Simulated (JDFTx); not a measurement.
**WC: geometry relaxation (part 2 of 2)**

The same run, continued: WC (P-6m2, 2 atoms in the cell); Kohn-Sham DFT of a periodic cell, LDA, PseudoDojo-SR-LDA-0.4.1-standard, no spin polarisation (JDFTx 1.7.0 (patched build)); cutoff 1115.67 eV, 10×10×9 k-mesh, fermi-dirac of 0.05 eV. The structure derives from an entry of the Crystallography Open Database.

Geometry of the input (Å; fractional positions):
```
2.9065  0.0000  0.0000
-1.4532  2.5171  0.0000
0.0000  0.0000  2.8366
W  0.0000  0.0000  0.0000
C  0.6667  0.3333  0.5000
```

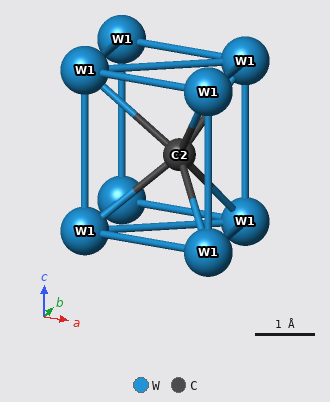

**Figure 1.** The geometry at step 2 of the log (ball-and-stick view of the cell of the calculation, seen slightly off an axis; atoms are numbered from 1 in the order of the input).

Log, continued
```
# Forces in Cartesian coordinates:
force W   0.000000000000000  -0.000000000000000   0.000000000000000 1
force C   0.000000000000000  -0.000000000000000   0.000000000000000 1

# Energy components:
   Eewald =      -66.1337033813993003
       EH =        8.7258326261034878
     Eloc =      -42.8738276891339396
      Enl =       12.4879621262162885
      Exc =      -18.6411711616265343
 Exc_core =        6.9456321615528953
       KE =       24.4583570154893231
-------------------------------------
     Etot =      -75.0309183027977724
       TS =        0.0000684784346807
-------------------------------------
        F =      -75.0309867812324569

LatticeMinimize: Iter:   1  F: -75.030986781232457  |grad|_K:  1.324e-02  alpha:  1.000e+00  linmin: -1.000e+00

#--- Lowdin population analysis ---
# oxidation-state W +0.766
# oxidation-state C -0.689

-------- Electronic minimization -----------
Will mix electronic density at each iteration.
	FillingsUpdate:  mu: +0.746350365  nElectrons: 18.000000
	FillingsUpdate:  mu: +0.763889381  nElectrons: 18.000000
SCF: Cycle:  0   F: -75.031274937612338   dF: -2.755e-05   |Residual|: 7.649e-03   |deigs|: 6.098e-05
	FillingsUpdate:  mu: +0.763421309  nElectrons: 18.000000
SCF: Cycle:  1   F: -75.031383469666736   dF: -1.085e-04   |Residual|: 2.139e-03   |deigs|: 1.278e-03
	FillingsUpdate:  mu: +0.763520230  nElectrons: 18.000000
SCF: Cycle:  2   F: -75.031390217358208   dF: -6.748e-06   |Residual|: 5.454e-04   |deigs|: 2.269e-04
	FillingsUpdate:  mu: +0.763529702  nElectrons: 18.000000
SCF: Cycle:  3   F: -75.031390272902129   dF: -5.554e-08   |Residual|: 6.769e-05   |deigs|: 1.321e-05
	FillingsUpdate:  mu: +0.763529719  nElectrons: 18.000000
SCF: Cycle:  4   F: -75.031390287707325   dF: -1.481e-08   |Residual|: 2.360e-05   |deigs|: 4.069e-06
	FillingsUpdate:  mu: +0.763530214  nElectrons: 18.000000
SCF: Cycle:  5   F: -75.031390289412684   dF: -1.705e-09   |Residual|: 9.127e-06   |deigs|: 1.600e-06
	FillingsUpdate:  mu: +0.763530545  nElectrons: 18.000000
SCF: Cycle:  6   F: -75.031390289876413   dF: -4.637e-10   |Residual|: 2.378e-06   |deigs|: 1.179e-06
	FillingsUpdate:  mu: +0.763530348  nElectrons: 18.000000
SCF: Cycle:  7   F: -75.031390289980195   dF: -1.038e-10   |Residual|: 9.535e-07   |deigs|: 3.716e-07
SCF: Converged (|Delta E|<1.000000e-09 for 2 iters).

Setting wave functions to eigenvectors of Hamiltonian
# Lattice vectors:
R =
[      5.44956     -2.72478            0  ]
[            0      4.71945            0  ]
[            0            0      5.30807  ]
unit cell volume = 136.518

# Strain tensor in Cartesian coordinates:
[  -0.00781681            0            0  ]
[            0  -0.00781681            0  ]
[            0            0   -0.0097616  ]

# Stress tensor in Cartesian coordinates [Eh/a0^3]:
[  9.42538e-06            0            0  ]
[            0  9.42538e-06            0  ]
[            0            0 -9.69034e-06  ]

# Ionic positions in cartesian coordinates:
ion W   0.000000000148827  -0.000000000049609   0.000000000024756 1
ion C   2.724777614191449   1.573151088891525   2.654035547315106 1

# Forces in Cartesian coordinates:
force W   0.000000000000000  -0.000000000000000   0.000000000000000 1
force C  -0.000000000000000   0.000000000000000   0.000000000000000 1

# Energy components:
   Eewald =      -66.5727577169422631
       EH =        8.5891706133115235
     Eloc =      -42.3556014114201247
      Enl =       12.4918193081689175
      Exc =      -18.6671608372645572
 Exc_core =        6.9456322959738630
       KE =       24.5375798299496992
-------------------------------------
     Etot =      -75.0313179182229533
       TS =        0.0000723717572394
-------------------------------------
        F =      -75.0313902899801946

LatticeMinimize: Iter:   2  F: -75.031390289980195  |grad|_K:  4.332e-04  alpha:  1.000e+00  linmin: -2.190e-01

#--- Lowdin population analysis ---
# oxidation-state W +0.760
# oxidation-state C -0.684

-------- Electronic minimization -----------
Will mix electronic density at each iteration.
	FillingsUpdate:  mu: +0.763530348  nElectrons: 18.000000
	FillingsUpdate:  mu: +0.763732819  nElectrons: 18.000000
SCF: Cycle:  0   F: -75.031390867029458   dF: -1.531e-07   |Residual|: 8.732e-05   |deigs|: 1.672e-07
	FillingsUpdate:  mu: +0.763735264  nElectrons: 18.000000
SCF: Cycle:  1   F: -75.031390881985430   dF: -1.496e-08   |Residual|: 4.658e-05   |deigs|: 4.934e-06
	FillingsUpdate:  mu: +0.763736606  nElectrons: 18.000000
SCF: Cycle:  2   F: -75.031390884662557   dF: -2.677e-09   |Residual|: 9.184e-06   |deigs|: 5.213e-06
	FillingsUpdate:  mu: +0.763736921  nElectrons: 18.000000
SCF: Cycle:  3   F: -75.031390884931739   dF: -2.692e-10   |Residual|: 4.506e-06   |deigs|: 1.220e-06
	FillingsUpdate:  mu: +0.763737009  nElectrons: 18.000000
SCF: Cycle:  4   F: -75.031390884985697   dF: -5.396e-11   |Residual|: 1.611e-06   |deigs|: 2.889e-07
SCF: Converged (|Delta E|<1.000000e-09 for 2 iters).

Setting wave functions to eigenvectors of Hamiltonian
# Lattice vectors:
R =
[      5.44839     -2.72419            0  ]
[            0      4.71844            0  ]
[            0            0      5.30927  ]
unit cell volume = 136.49

# Strain tensor in Cartesian coordinates:
[  -0.00802986            0            0  ]
[            0  -0.00802986            0  ]
[            0            0  -0.00953739  ]

# Stress tensor in Cartesian coordinates [Eh/a0^3]:
[  3.43375e-06            0            0  ]
[            0  3.43375e-06            0  ]
[            0            0 -4.47736e-06  ]

# Ionic positions in cartesian coordinates:
ion W   0.000000000148795  -0.000000000049598   0.000000000024762 1
ion C   2.724192524913177   1.572813287439249   2.654636474009273 1

# Forces in Cartesian coordinates:
force W  -0.000000000000000  -0.000000000000000   0.000000000000000 1
force C  -0.000000000000000  -0.000000000000000   0.000000000000000 1

# Energy components:
   Eewald =      -66.5777564774888759
       EH =        8.5873122645459166
     Eloc =      -42.3491702314649601
      Enl =       12.4918837555820250
      Exc =      -18.6673621394994242
 Exc_core =        6.9456322965335460
       KE =       24.5381417796865264
-------------------------------------
     Etot =      -75.0313187521052498
       TS =        0.0000721328804415
-------------------------------------
        F =      -75.0313908849856972

LatticeMinimize: Iter:   3  F: -75.031390884985697  |grad|_K:  1.736e-04  alpha:  1.000e+00  linmin: -9.946e-01

#--- Lowdin population analysis ---
# oxidation-state W +0.760
# oxidation-state C -0.684

-------- Electronic minimization -----------
Will mix electronic density at each iteration.
	FillingsUpdate:  mu: +0.763737009  nElectrons: 18.000000
	FillingsUpdate:  mu: +0.763824066  nElectrons: 18.000000
SCF: Cycle:  0   F: -75.031390987300014   dF: -5.992e-08   |Residual|: 5.617e-05   |deigs|: 5.449e-08
	FillingsUpdate:  mu: +0.763826675  nElectrons: 18.000000
SCF: Cycle:  1   F: -75.031390996866094   dF: -9.566e-09   |Residual|: 3.322e-05   |deigs|: 4.132e-06
	FillingsUpdate:  mu: +0.763827163  nElectrons: 18.000000
SCF: Cycle:  2   F: -75.031390998307700   dF: -1.442e-09   |Residual|: 8.523e-06   |deigs|: 2.950e-06
	FillingsUpdate:  mu: +0.763827746  nElectrons: 18.000000
SCF: Cycle:  3   F: -75.031390998478003   dF: -1.703e-10   |Residual|: 3.127e-06   |deigs|: 8.082e-07
	FillingsUpdate:  mu: +0.763827700  nElectrons: 18.000000
SCF: Cycle:  4   F: -75.031390998499361   dF: -2.136e-11   |Residual|: 1.507e-06   |deigs|: 3.404e-07
SCF: Converged (|Delta E|<1.000000e-09 for 2 iters).

Setting wave functions to eigenvectors of Hamiltonian
# Lattice vectors:
R =
[      5.44771     -2.72385            0  ]
[            0      4.71785            0  ]
[            0            0      5.31016  ]
unit cell volume = 136.479

# Strain tensor in Cartesian coordinates:
[  -0.00815294            0            0  ]
[            0  -0.00815294            0  ]
[            0            0  -0.00937269  ]

# Stress tensor in Cartesian coordinates [Eh/a0^3]:
[  1.93438e-07            0            0  ]
[            0  1.93438e-07            0  ]
[            0            0 -2.39488e-07  ]

# Ionic positions in cartesian coordinates:
ion W   0.000000000148777  -0.000000000049592   0.000000000024766 1
ion C   2.723854514759647   1.572618137186140   2.655077890178333 1

# Forces in Cartesian coordinates:
force W   0.000000000000000   0.000000000000000  -0.000000000000000 1
force C  -0.000000000000000   0.000000000000000   0.000000000000000 1

# Energy components:
   Eewald =      -66.5798955011027545
       EH =        8.5864495750470056
     Eloc =      -42.3463001593207338
      Enl =       12.4919155023664743
      Exc =      -18.6674271730745964
 Exc_core =        6.9456322965486379
       KE =       24.5383064339260741
-------------------------------------
     Etot =      -75.0313190256098892
       TS =        0.0000719728894776
-------------------------------------
        F =      -75.0313909984993614

LatticeMinimize: Iter:   4  F: -75.031390998499361  |grad|_K:  9.555e-06  alpha:  1.000e+00  linmin: -9.992e-01
LatticeMinimize: Converged (|Delta F|<1.000000e-06 for 2 iters).

#--- Lowdin population analysis ---
# oxidation-state W +0.760
# oxidation-state C -0.684

Dumping 'run.eigStats' ...
	eMin: -1.951680 at state 0 ( [ +0.000000 +0.000000 +0.000000 ] spin 0 )
	HOMO: +0.763713 at state 8 ( [ +0.000000 +0.100000 +0.333333 ] spin 0 )
	mu  : +0.763828
	LUMO: +0.765443 at state 60 ( [ +0.200000 +0.400000 +0.000000 ] spin 0 )
	eMax: +1.362744 at state 2 ( [ +0.000000 +0.000000 +0.222222 ] spin 0 )
	HOMO-LUMO gap: +0.001730
	Optical gap  : +0.055709 at state 7 ( [ +0.000000 +0.100000 +0.222222 ] spin 0 )
Done!
```

Trajectory as extended XYZ (Å, eV, eV/Å), 5 frames, from step=0 to step=4
```
2
Lattice="2.9065 0.0000 0.0000 -1.4532 2.5171 0.0000 0.0000 0.0000 2.8366" Properties=species:S:1:pos:R:3:forces:R:3 step=0 energy=-2041.69027
W     0.0000    0.0000    0.0000    0.0000   0.0000   0.0000
C     1.4532    0.8390    1.4183    0.0000   0.0000   0.0000
2
Lattice="2.9015 0.0000 0.0000 -1.4508 2.5128 0.0000 0.0000 0.0000 2.8305" Properties=species:S:1:pos:R:3:forces:R:3 step=1 energy=-2041.69716
W     0.0000    0.0000    0.0000    0.0000   0.0000   0.0000
C     1.4508    0.8376    1.4152    0.0000   0.0000   0.0000
2
Lattice="2.8838 0.0000 0.0000 -1.4419 2.4974 0.0000 0.0000 0.0000 2.8089" Properties=species:S:1:pos:R:3:forces:R:3 step=2 energy=-2041.70814
W     0.0000    0.0000    0.0000    0.0000   0.0000   0.0000
C     1.4419    0.8325    1.4045    0.0000   0.0000   0.0000
2
Lattice="2.8832 0.0000 0.0000 -1.4416 2.4969 0.0000 0.0000 0.0000 2.8095" Properties=species:S:1:pos:R:3:forces:R:3 step=3 energy=-2041.70816
W     0.0000    0.0000    0.0000    0.0000   0.0000   0.0000
C     1.4416    0.8323    1.4048    0.0000   0.0000   0.0000
2
Lattice="2.8828 0.0000 0.0000 -1.4414 2.4966 0.0000 0.0000 0.0000 2.8100" Properties=species:S:1:pos:R:3:forces:R:3 step=4 energy=-2041.70816
W     0.0000    0.0000    0.0000    0.0000   0.0000   0.0000
C     1.4414    0.8322    1.4050    0.0000   0.0000   0.0000
```

Summary

| quantity | value |
| --- | --- |
| outcome | converged |
| space group (tolerance 0.01 Å) | P-6m2 (187) |
| electrons treated | 18 |
| free energy | −2041.7082 eV |
| Fermi energy | 20.785 eV |
| gap on the k-point mesh | none (metallic) |
| pressure | 0.00 GPa |
| final volume | 20.22 Å³ |
| largest force (length of the vector) at the end | under 0.001 eV/Å |
| final cell | a = 2.883 Å, b = 2.883 Å, c = 2.810 Å, α = 90.00°, β = 90.00°, γ = 120.00° |
| hardware | 1 thread of Arm Neoverse V2, 24 GiB of memory available, shared host |

Remarks

Spin–orbit coupling is left out, which matters for W.
